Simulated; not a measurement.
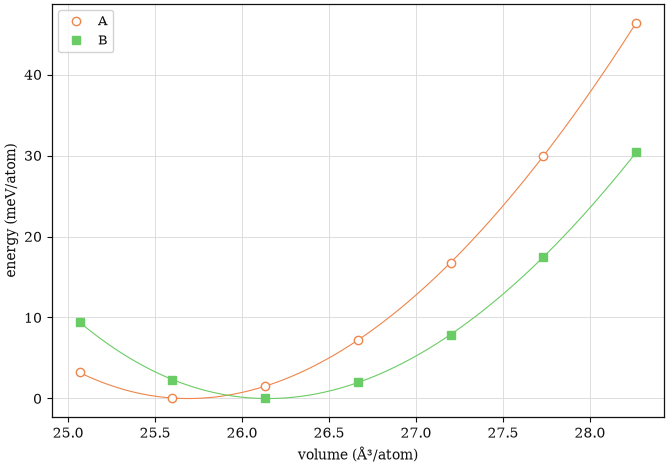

The figure compares two calculations of the energy against volume, each curve from its own zero. The first is for Sb, space group Fm-3m (No. 225).

The cell holds 1 atom.

Computed with an electronic-structure code: plane-wave DFT, no spin polarisation; energies at scaled volumes of the given cell, shape and fractions fixed, counted from the fit's minimum, third-order Birch-Murnaghan fit. Level: PBEsol.

k mesh 10×10×10; occupations Fermi–Dirac; smearing width 0.05 eV; potentials built-in PAW; wave cutoff 420 eV; density cutoff 1680 eV.

In the second, the level changes from PBEsol to LDA.

Q: Which of A and B is the second calculation, and what did the change do?

A: A. The equilibrium volume falls from 26.15 to 25.69 Å³/atom (−1.8 %) and the bulk modulus rises from 63.5 to 65.6 GPa (+3.3 %).

V0 and the bulk modulus come from third-order Birch–Murnaghan fits.

Timing: 16 timed runs behind this took 0.68 to 5.5 s of wall time each (median 0.76 s), on 2 threads of AMD EPYC 7R43 (Zen 3). The hosts were shared, so the times are rough. The program was a development build.
